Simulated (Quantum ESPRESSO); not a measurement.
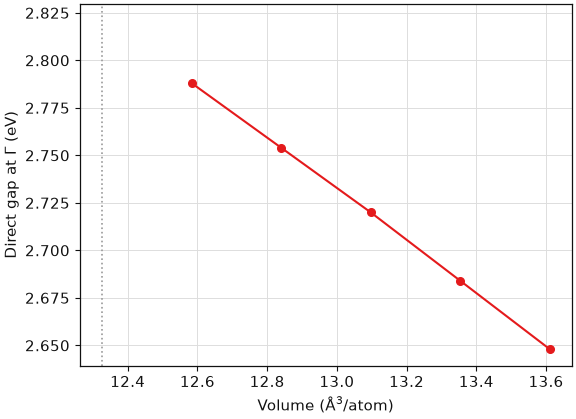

Direct gap at Γ. One run is left out (dotted line).

System: BaTiO$_{3}$, space group R3m, 5 atoms in the primitive cell. The cell is scaled at fixed shape and fractional positions. At 13.10 Å³/atom, a = 5.692 Å, c = 7.001 Å (hexagonal axes). Method: PBEsol, GBRV 1.5 PBEsol, no spin polarisation, no spin-orbit coupling, 7×7×7 k mesh, 612 eV cutoff (Quantum ESPRESSO 7.5).

```
       volume  Γ (eV)  pressure (GPa)
12.58 Å³/atom    2.79             3.4
12.84 Å³/atom    2.75            −0.2
13.10 Å³/atom    2.72            −3.5
13.35 Å³/atom    2.68            −6.4
13.61 Å³/atom    2.65            −9.0
```

Estimate the values at 12.33 Å³/atom.

Answer. A fit through the other points against the logarithm of the volume gives 2.83 eV at Γ (a straight line). The run itself gives 2.82 eV, within 0.01 eV of the estimate.

What is the deformation potential dE/d ln V?

Answer. A straight line against ln V has a slope of −1.7 eV at Γ.

The smallest gap on the k mesh is 2.55, 2.49, 2.44, 2.39, 2.34 and 2.29 eV in turn; it lies up to 0.36 eV under the lowest value plotted. LDA, GGA and most meta-GGA functionals understate gaps. A mesh with an odd division misses points of the zone boundary, where a smaller gap can lie.

Wall-clock times with 5 atoms in the input: PBEsol single point (5 runs), 32 to 47 s each; PBEsol band structure, 71 s. They ran on 2 MPI ranks of Intel Xeon Platinum 8259CL (Skylake/Cascade Lake). Each time covers all that its run computed. The hosts were shared, so the times are rough.
